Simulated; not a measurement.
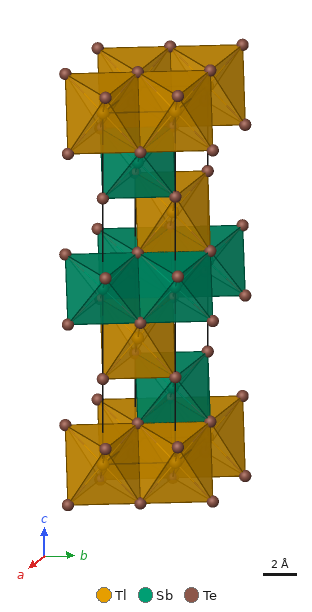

The starting point is a symmetric starting cell of TlSbTe$_{2}$. Style: polyhedral. Shown: the conventional cell (3 times the calculation's cell), from a free direction. Lengths and directions refer to the drawn axes.

The calculation used DFT LDA, scalar-relativistic, plane waves, PAW. Set-up: plane-wave cutoff 420 eV; k-point mesh 12 × 12 × 12; occupations gaussian; smearing width 0.1 eV; no spin polarisation.

The variant: All lengths are scaled by +3.6 % (volume +11.2 %), the atoms keeping their fractional coordinates. No relaxation follows. The starting cell wasn't computed here and needn't be at equilibrium, so pressure and forces aren't due to the change alone.

Input
```yaml
crystal:
  lattice:
    - [2.2924592089, 1.3235519414, 8.0483935938]
    - [-2.2924592089, 1.3235519414, 8.0483935938]
    - [0.0, -2.6471038828, 8.0483935938]
  atoms:
    - { symbol: Tl, position: [0.0, 0.0, 0.0] }
    - { symbol: Sb, position: [0.5, 0.5, 0.5] }
    - { symbol: Te, position: [0.243, 0.243, 0.243] }
    - { symbol: Te, position: [0.757, 0.757, 0.757] }
basis:
  ecutwfc: 420
kpoints:
  mp_grid: { grid: [12, 12, 12] }
hamiltonian:
  xc: lda
scf:
  occupations: { method: gaussian, width: 0.1 }
output:
  forces: true
  stress: true
  eigenvalues: true
  populations: true
```

Launched with:
```bash
dft run input.yaml --threads 1 --pin off --max-ram 1331MiB --backend cpu --events-out ev --progress --plain --runs-dir out
```

Q: What does the calculation give for the changed structure?

A: The pressure is −5.4 GPa (not all of it need come from the change, since the unchanged cell can be under pressure at this level too). The principal stresses (compression positive) are −5.9 GPa along c and −5.1 GPa across it. The largest forces, 0.59 eV/Å, act on Te3 and Te4; on Te3 it points along −c. Near-neighbour distances before and after: Te–Tl 3.310 → 3.430 Å, Sb–Te 3.113 → 3.226 Å. The space group stays R-3m (No. 166).

Drawn alike, the variant:

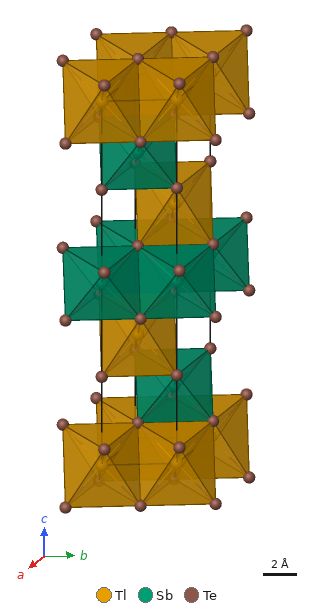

Time and hardware: the LDA single point behind this (4 atoms in its input) took 74 s (wall time) on one thread (processor not recorded). The program was a development build.
